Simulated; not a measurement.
The input:

```
crystal:
  lattice:
    - [3.6869279024, 0.0, 0.0]
    - [0.0, 3.6869279024, 0.0]
    - [0.0, 0.0, 27.9042476583]
  atoms:
    - { symbol: Cu, position: [0.5, 0.0, 0.2687762842] }
    - { symbol: Cu, position: [0.0, 0.5, 0.2687762842] }
    - { symbol: Al, position: [0.0, 0.0, 0.334840203] }
    - { symbol: Cu, position: [0.5, 0.5, 0.334840203] }
    - { symbol: Cu, position: [0.5, 0.0, 0.4009041218] }
    - { symbol: Cu, position: [0.0, 0.5, 0.4009041218] }
    - { symbol: Al, position: [0.0, 0.0, 0.4669680406] }
    - { symbol: Cu, position: [0.5, 0.5, 0.4669680406] }
    - { symbol: Cu, position: [0.5, 0.0, 0.5330319594] }
    - { symbol: Cu, position: [0.0, 0.5, 0.5330319594] }
    - { symbol: Al, position: [0.0, 0.0, 0.5990958782] }
    - { symbol: Cu, position: [0.5, 0.5, 0.5990958782] }
    - { symbol: Cu, position: [0.5, 0.0, 0.665159797] }
    - { symbol: Cu, position: [0.0, 0.5, 0.665159797] }
    - { symbol: Al, position: [0.0, 0.0, 0.7312237158] }
    - { symbol: Cu, position: [0.5, 0.5, 0.7312237158] }
basis:
  ecutwfc: 420
kpoints:
  mp_grid: { grid: [9, 9, 1] }
hamiltonian:
  xc: pbe
scf:
  occupations: { method: gaussian, width: 0.1 }
output:
  forces: true
  stress: true
  eigenvalues: true
  write_density: true
  write_potential: true
  elf: true
  volumetric_format: npy
efield:
  axis: 3
  dipole_correction: true
  ramp_width: 0.04
```

Launched with:
```bash
dft run input.yaml --threads 2 --pin off --max-ram 5120MiB --backend cpu --events-out ev --progress --plain --runs-dir out
```

What does the potential across the slab give for the work function?

The work function is 4.41 eV on the top face and 4.39 eV on the bottom face. The two vacuum levels nearly agree, so the slab has next to no dipole along its normal. The outermost atoms are 12.9 Å apart, which leaves 15.0 Å of vacuum in a cell 27.9 Å high.

The atoms aren't at rest in this cell (largest force 0.4 eV/Å), so the relaxed material can differ.

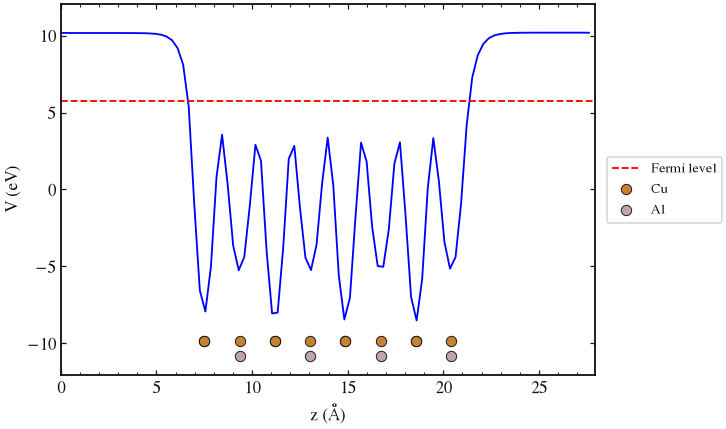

Plane-averaged electrostatic potential energy of an electron across the slab; circles at the bottom mark the heights of the atoms.

Run time: the PBE single point behind this (16 atoms in its input) took 1.8 min of wall time on 2 threads of Intel Xeon at 2.5 GHz (Skylake/Cascade Lake), with a peak memory of 1.2 GiB. The host was shared with other jobs. The program was a development build.
